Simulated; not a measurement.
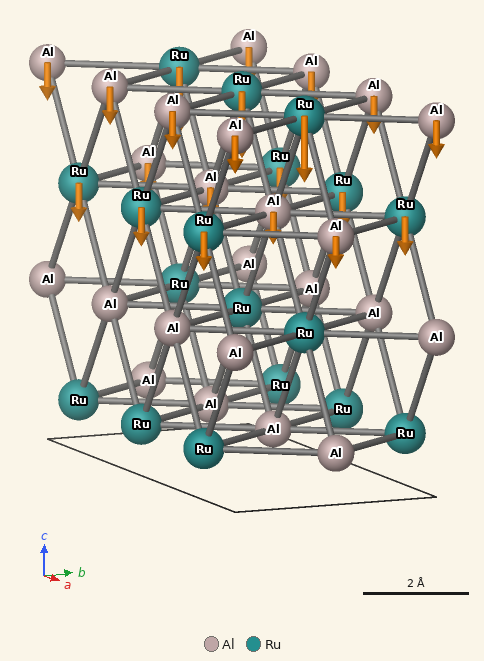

A constrained relaxation of a slab of composition AlRu (cut from the Pm-3m phase). The starting structure is drawn; orange arrows show the displacements, 30 times their true length.

A ball-and-stick model of the 3 × 1 repeat of the cell, outlined in the plane, without the vacuum, seen slightly off an axis.

Case: clean slab, lower half held. The slab is the (1 1 0) face of AlRu. 4 atoms are held fixed.

Method: DFT PBEsol, scalar-relativistic, plane waves, PAW. Settings: plane-wave cutoff 420 eV; k-point mesh 10 × 7 × 1; occupations gaussian; smearing width 0.1 eV; no spin polarisation; dipole correction; atoms relaxed in a fixed cell; force threshold 0.03 eV/Å; at most 70 steps.

> Atoms of which element are displaced furthest, and by how much?

Ruthenium: up to 0.043 Å, against 0.025 Å for aluminium.

> What happened in the run?

The atom that moves furthest is a Ru atom (0.043 Å along the normal (−c)). Largest moves by element: Ru 0.043 Å, Al 0.025 Å. The cell stays as it was. Some distances before and after: Al–Ru 2.578 → 2.557 Å. Over 1 accepted move (2 points after the start) the energy falls by 5.0 meV per cell of the calculation. The largest force component left free by the constraints goes from 0.17 to 0.03 eV/Å. 1 step only repeated the SCF at the same geometry.

Cost: a run of the PBEsol relaxation behind this (8 atoms in its input) took 1.9 min of wall time on one thread of AMD EPYC 7R43 (Zen 3), with a peak memory of 0.63 GiB. Command: `dft run input.yaml --threads 1 --pin off --max-ram 2560MiB --backend cpu --events-out ev --progress --plain --runs-dir out`. The host was shared, and the program was a development build.
